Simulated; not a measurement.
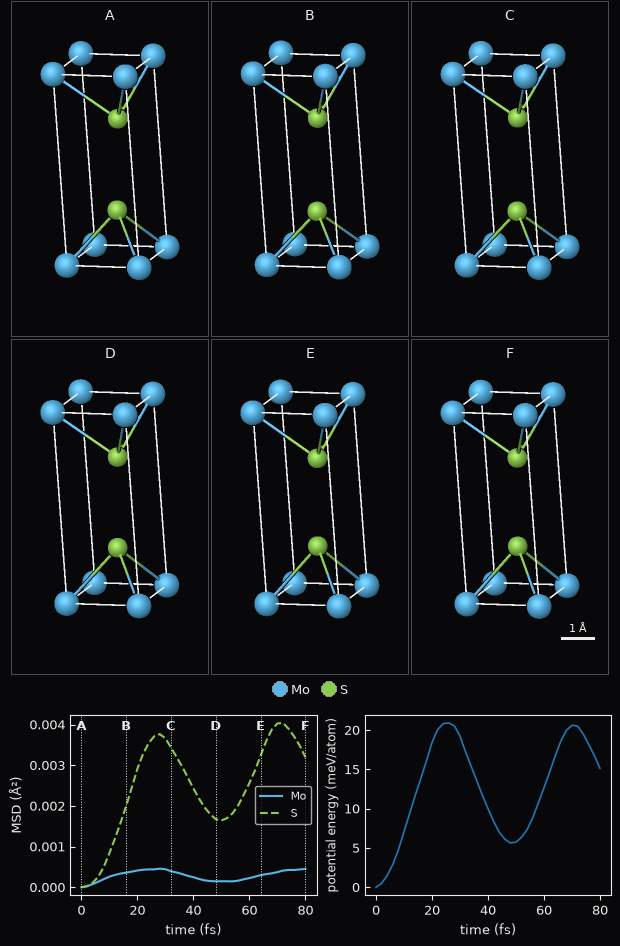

Molecular dynamics of a 3-atom cell of MoS$_{2}$ (built on the measured structure type), 80 fs long. Frames (A at 0 fs, B at 16 fs, C at 32 fs, D at 48 fs, E at 64 fs, F at 80 fs) and the history of the run. A ball-and-stick model of the reduced simulation cell, seen slightly off an axis. Bonds to atoms that aren't drawn are left out. Lengths and directions refer to the drawn axes.

All numbers below come from DFT, PBE, plane waves, PAW. Run with plane-wave cutoff 420 eV; k-point mesh 6 × 6 × 6; Fermi-Dirac smearing 0.02 eV; Langevin thermostat (NVT); set temperature 200 K; time step 2 fs.

What do the frames and curves show?

Over the second half the temperature averages 191 K (spread ±42 K). The potential energy still changes at the end, so equilibrium isn't shown. The potential energy in the second half lies on average 12.8 meV per atom above the first frame. Root-mean-square distances from the starting positions over the second half, with the common drift of all atoms taken out: S 0.05 Å, Mo 0.02 Å. The run lasts only 80 fs, too short to tell vibration from diffusion.

The PBE dynamics run behind this (3 atoms in its input) needed 2 min of wall time on 4 threads of Arm Neoverse N1, with a peak memory of 0.49 GiB. Launch command: `dft run input.yaml --threads 4 --pin off --max-ram 3686MiB --backend cpu --events-out ev --progress --plain --runs-dir out`. The host was shared, so the time is rough. The program was a development build.
